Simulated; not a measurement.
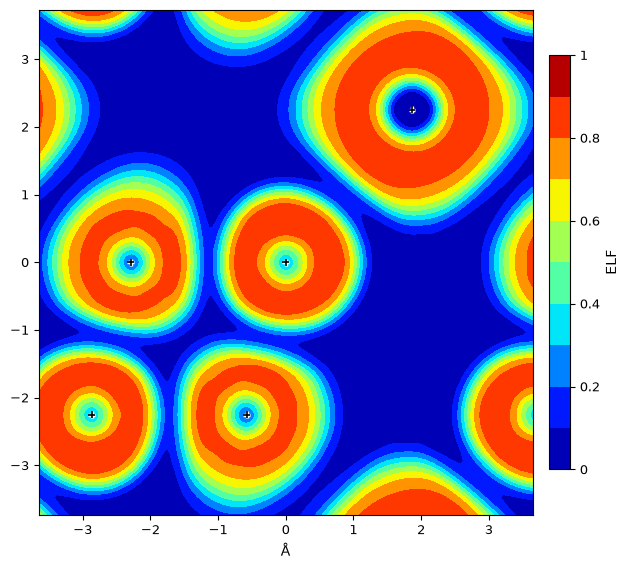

The electron localisation function on a plane through atoms (crosses mark nuclei in the plane).

Method: DFT LDA, scalar-relativistic, plane waves, PAW.

Candidates:
A. NaI, a = 6.28 Å, b = 6.28 Å, c = 6.28 Å, α = 90.00°, β = 90.00°, γ = 90.00°. Space group Fm-3m; a generated structure, not necessarily the stable one; changed on purpose from its base cell (volume × 1.012 of the coarse rest volume).
B. K2S, a = 7.19 Å, b = 7.19 Å, c = 7.19 Å, α = 90.00°, β = 90.00°, γ = 90.00°. Space group Fm-3m; a generated structure, not necessarily the stable one; changed on purpose from its base cell (volume × 1.000 of the coarse rest volume).
C. Y2SO2, a = 3.91 Å, b = 3.91 Å, c = 6.60 Å, α = 90.00°, β = 90.00°, γ = 120.00°. Space group P-3m1; a structure from a database of computed crystals, not necessarily the ambient phase; changed on purpose from its base cell (strain +0.030 along x and y, +0.000 along z, atoms carried along); not relaxed (largest force 0.6 eV/Å); computed pressure about −13 GPa in this cell.

Q: Which system is this?

A: Candidate C: Y2SO2 on the (110) plane of the conventional cell, which holds Y, S and O. Y–O (2.29 Å): the ELF peaks at about 0.85 in the valence shell of O, 0.6 Å from its nucleus, and drops to about 0.15 between the two atoms: an ionic contact with no shared pair. Y–S (2.93 Å): the ELF peaks at about 0.85 in the valence shell of S, 0.9 Å from its nucleus, and drops to about 0.10 between the two atoms; a closed-shell, largely ionic contact.

Time and hardware: 3 timed runs behind this (LDA single point; inputs of 2 to 5 atoms) needed 2.5 to 11 s of wall time each, on one thread (processor not recorded). Launch command: `dft run input.yaml --threads 1 --pin off --max-ram 1228MiB --backend cpu --events-out ev --progress --plain --runs-dir out`. The program was a development build.
